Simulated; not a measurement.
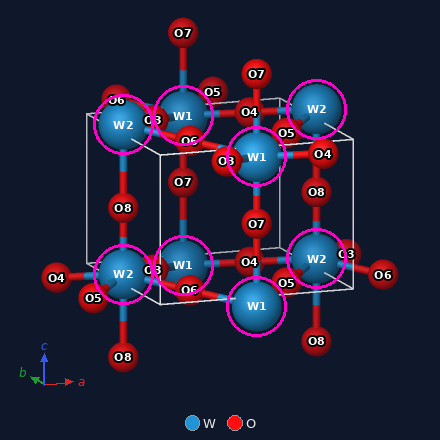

The system is WO₃ (P4/nmm, No. 129; 8 atoms in the cell); the picture shows the reference structure. The energy is mapped over a free internal coordinate and the cell. Coordinates scanned: (1) shift of W1 along [0 0 1] of the conventional cell, Cartesian (0 0 1), its symmetry partners moved as symmetry demands (measured in the relaxed cell); (2) c/a of the conventional cell at fixed volume. Nothing is relaxed (all other coordinates fixed). Grid: 7 × 7 points. Points are written as (first, second). All energies are given in meV/atom relative to the lowest grid point. These are results of an electronic-structure code, DFT PBEsol, scalar-relativistic, plane waves, PAW, not measurements. Settings: cutoff 520 eV, k-mesh 6×6×8 in the order of the run's cell vectors, gaussian smearing 0.05 eV, no spin polarisation.

Its coordinates:

```xyz
8
Lattice="5.3147 0.0000 0.0000 0.0000 5.3147 0.0000 0.0000 0.0000 3.9343" Properties=species:S:1:pos:R:3 pbc="T T T"
W     2.6574    0.0000    3.6796
W     0.0000    2.6574    0.2547
O     1.3287    3.9860    0.0000
O     3.9860    3.9860    0.0000
O     3.9860    1.3287    0.0000
O     1.3287    1.3287    0.0000
O     2.6574    0.0000    1.9260
O     0.0000    2.6574    2.0083
```

The input of one point:

```yaml
crystal:
  lattice:
    - [5.3147216413, 0.0, 0.0]
    - [0.0, 5.3147216413, 0.0]
    - [0.0, 0.0, 3.9342988615]
  atoms:
    - { symbol: W, position: [0.5, 0.0, 0.935262868] }
    - { symbol: W, position: [0.0, 0.5, 0.064737132] }
    - { symbol: O, position: [0.25, 0.75, 0.0] }
    - { symbol: O, position: [0.75, 0.75, 0.0] }
    - { symbol: O, position: [0.75, 0.25, 0.0] }
    - { symbol: O, position: [0.25, 0.25, 0.0] }
    - { symbol: O, position: [0.5, 0.0, 0.4895444443] }
    - { symbol: O, position: [0.0, 0.5, 0.5104555557] }
basis:
  ecutwfc: 520.0
kpoints:
  mp_grid: { grid: [6, 6, 8] }
hamiltonian:
  xc: pbesol
  pseudopotentials: { kind: paw, paw: { folder: soft_1 } }
scf:
  occupations: { method: gaussian, width: 0.05 }
output:
  forces: true
  stress: true
  eigenvalues: true
```

Range: shift of W1 along [0 0 1] of the conventional cell, Cartesian (0 0 1), its symmetry partners moved as symmetry demands (measured in the relaxed cell) from −0.15 to 0.15 Å; c/a of the conventional cell at fixed volume from 0.644 to 0.837.

Q: Predict the map.

A: The lowest grid point is at (0.00 Å, 0.740). It is the only kind of minimum in the scanned range. The highest grid point, (−0.15 Å, 0.644), lies 918 meV/atom above the lowest.

```
second ↓, first →  −0.15  −0.10  −0.05  0.00  0.05  0.10  0.15
            0.837     60     88    143   213   287   356   410
            0.804     39     32     57   101   155   208   250
            0.772     64     18     10    27    59    95   127
            0.740    146     57     12     0     9    27    47
            0.708    301    162     77    32    14    14    21
            0.676    549    355    223   140    93    71    63
            0.644    918    659    474   348   267   219   195
```

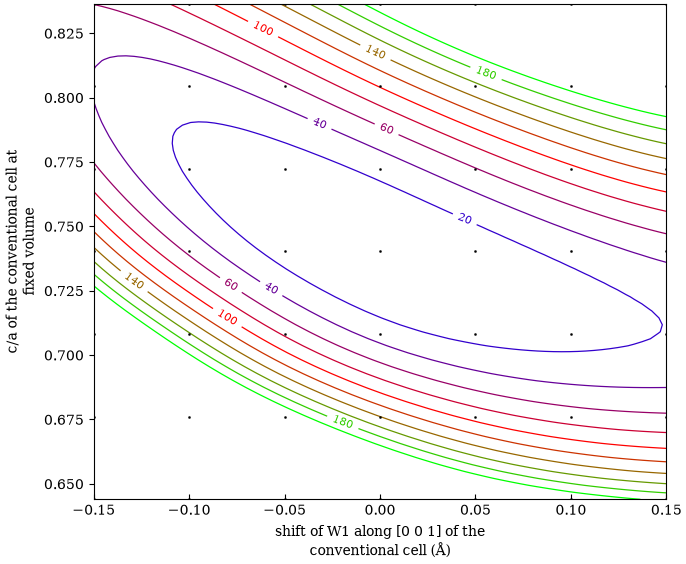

Drawn: contour lines labelled in meV/atom (none above 200), dots at the grid points. Between grid points the surface is interpolated.

Time for the 49 points that were run: 17 min on 2 threads of Arm Neoverse N1 (shared host).
